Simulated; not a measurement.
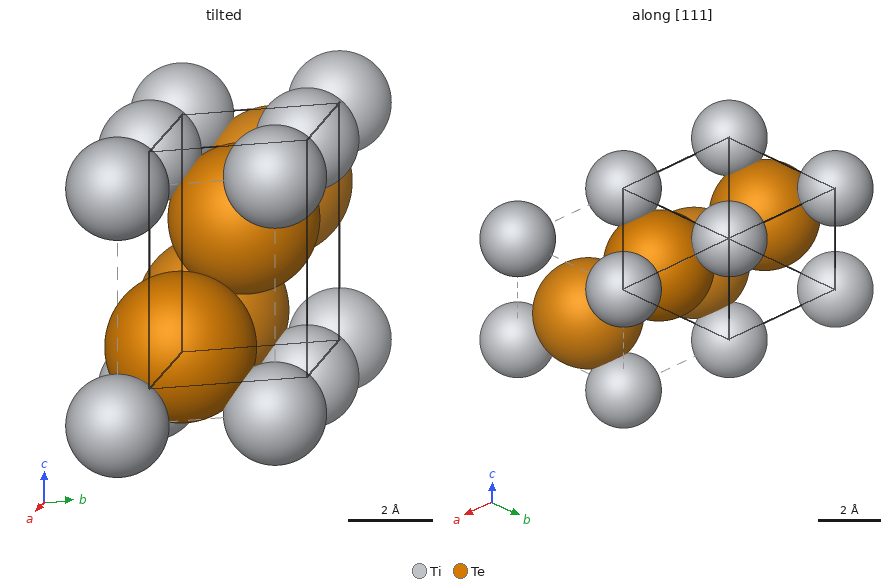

The crystal in a space-filling representation, seen slightly off an axis and along [111]. 2×1×1 cells are drawn; the solid outline is the conventional unit cell. Cell: a = 3.987 Å, b = 3.987 Å, c = 5.831 Å, α = 90.00°, β = 90.00°, γ = 120.00°.

Describe the crystal.

The formula is TiTe2. The symmetry is that of P-3m1 (No. 164), on a primitive hexagonal lattice. Type of structure: cadmium iodide (CdI₂, 1T) type. With Z = 1, the cell contains 1 Ti, 2 Te. Ti is coordinated by six Te in an octahedral arrangement at about 2.8 Å. Around each Te lie three Ti in a trigonal pyramidal arrangement at about 2.8 Å.

The structure was taken from a structure as deposited in the Crystallography Open Database. The cell was then strained or its atoms displaced on purpose. It went into a calculation with the program.

Timing: the PBE+D3(BJ) single point behind this (3 atoms in its input) needed 18 s of wall time on one thread (processor not recorded). The program was a development build.
